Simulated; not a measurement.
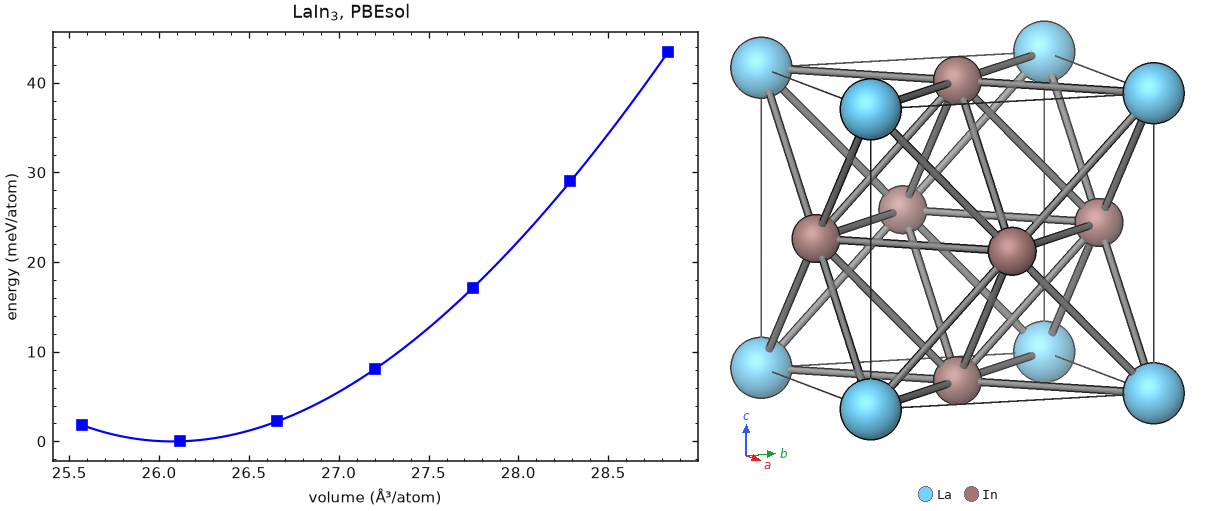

The figure shows the energy against volume for LaIn₃, space group Pm-3m (No. 221). The conventional cell is drawn beside the plot.

Cell as given: a = 4.774 Å, b = 4.774 Å, c = 4.774 Å, α = 90.00°, β = 90.00°, γ = 90.00°; 4 atoms.

Computed with an electronic-structure code: plane-wave DFT, no spin polarisation; energies at scaled volumes of the given cell, shape and fractions fixed, counted from the fit's minimum, third-order Birch-Murnaghan fit. Level: PBEsol.

- k mesh: 6×6×6
- occupations: Fermi–Dirac
- smearing width: 0.05 eV
- potentials: built-in PAW
- wave cutoff: 420 eV
- density cutoff: 1680 eV

Give the fitted equation-of-state parameters.

A third-order Birch–Murnaghan fit gives V0 = 26.08 Å³/atom, B0 = 57.6 GPa and B′ = 4.6.

Time and hardware: the PBEsol equation of state behind this (4 atoms in its input) needed 17 s on 2 threads of Arm Neoverse V2. The host was shared with other jobs. The program was a development build.
